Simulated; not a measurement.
The coordinates of a crystal:

```
CELL_PARAMETERS angstrom
3.75156 0.00000 0.00000
-1.87578 3.24895 0.00000
0.00000 0.00000 6.50133
ATOMIC_POSITIONS crystal
Pt 0.00000 0.00000 0.00000
Se 0.66667 0.33333 0.79903
Se 0.33333 0.66667 0.20097
```

Q: What does this file describe?

A: It has the composition PtSe2. Its lattice is primitive hexagonal, its space group P-3m1 (No. 164). This arrangement goes by the name cadmium iodide (CdI₂, 1T) type. It has 3 atoms to the cell (1 Pt, 2 Se). The polyhedra are PtSe6 octahedra; they share edges. Pt is coordinated by six Se in a distorted octahedral arrangement at 2.53 Å. Each Se has three Pt in a trigonal pyramidal arrangement at 2.53 Å. The contacts within bonding distance build PtSe2 layers parallel to (001).

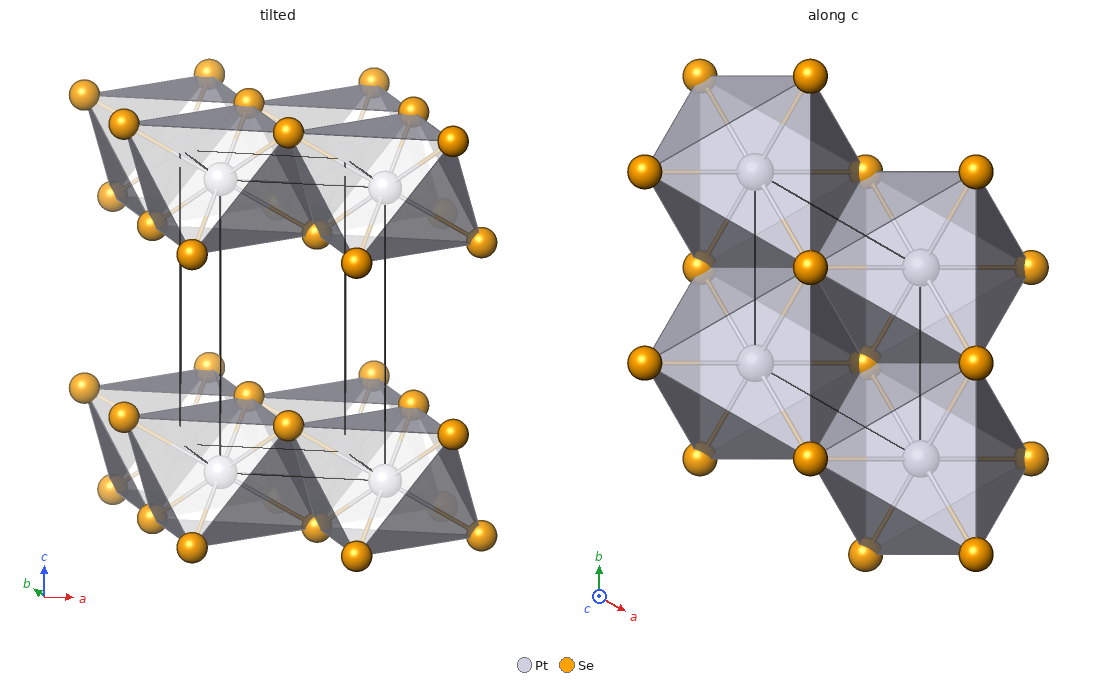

Polyhedral representation of a periodic structure, projected slightly off an axis and along the c axis. The wireframe shows the conventional unit cell. Some neighbours outside the box are added.

Origin of the cell: a structure listed in the Materials Project. Earlier steps of the study may have refined or changed the cell and positions. A calculation with the program used it as input.

Time and hardware: a run of the calculation behind this (3 atoms in its input, 2 SCF iterations) took 20 s on one thread of Intel Xeon Platinum 8259CL (Skylake/Cascade Lake), with a peak memory of 0.48 GiB. The host was shared, and the program was a development build.
